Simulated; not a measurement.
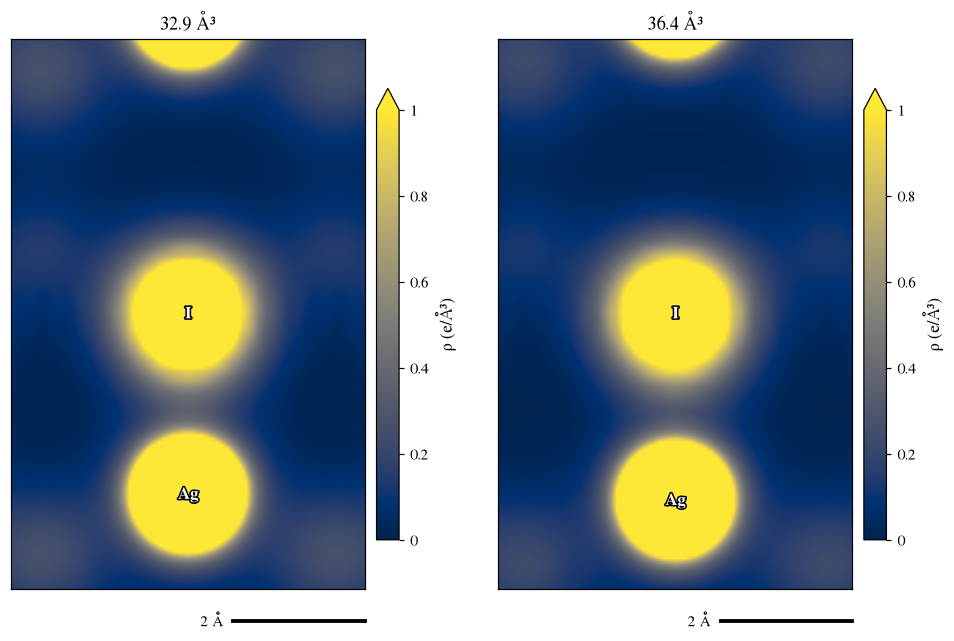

AgI. The valence charge density (pseudo) of cells scaled evenly to different volumes (given per atom above each panel), on the (100) plane of each (indices in the axes of the cell below), at one length scale and on one colour scale.

Method: Kohn-Sham DFT of a periodic cell, r2SCAN, built-in PAW.

The largest cell:

```xyz
4
Lattice="4.6800 0.0000 0.0000 -2.3400 4.0530 0.0000 0.0000 0.0000 7.6675" Properties=species:S:1:pos:R:3 pbc="T T T"
I     0.0000    2.7020    3.8337
I     2.3400    1.3510    0.0000
Ag    0.0000    2.7020    0.9968
Ag    2.3400    1.3510    4.8305
```

| volume (Å³/atom) | Ag–I contact in the plane (Å) | ρ at its midpoint (e/Å³) | pressure (GPa) | gap on the mesh (eV) | 
| --- | --- | --- | --- | --- |
| 32.93 | 2.745 | 0.379 | 2.8 | 1.88 | 
| 33.62 | 2.764 | ? | ? | ? | 
| 36.36 | 2.837 | 0.311 | −0.6 | 1.87 | 

### What values belong in the row with question marks?

Over the known rows ln ρ falls by 2.15 per Å of Ag–I distance (the line through the two), which gives 0.364 e/Å³ at 2.764 Å; the calculation gives 0.367 e/Å³. For the pressure, a straight line in volume between the neighbouring rows gives 2.1 GPa; the calculation gives 1.9. For the gap on the mesh, a straight line in volume between the neighbouring rows gives 1.88 eV; the calculation gives 1.87.

Time and hardware: 3 timed runs behind this (r2SCAN single point; inputs of 4 atoms) took 18 to 20 s of wall time each, on 2 threads of Intel Xeon at 2.7 GHz. Launch command: `dft run input.yaml --threads 2 --pin off --max-ram 5632MiB --backend cpu --events-out ev --progress --plain --runs-dir out`. The hosts were shared, and the program was a development build.
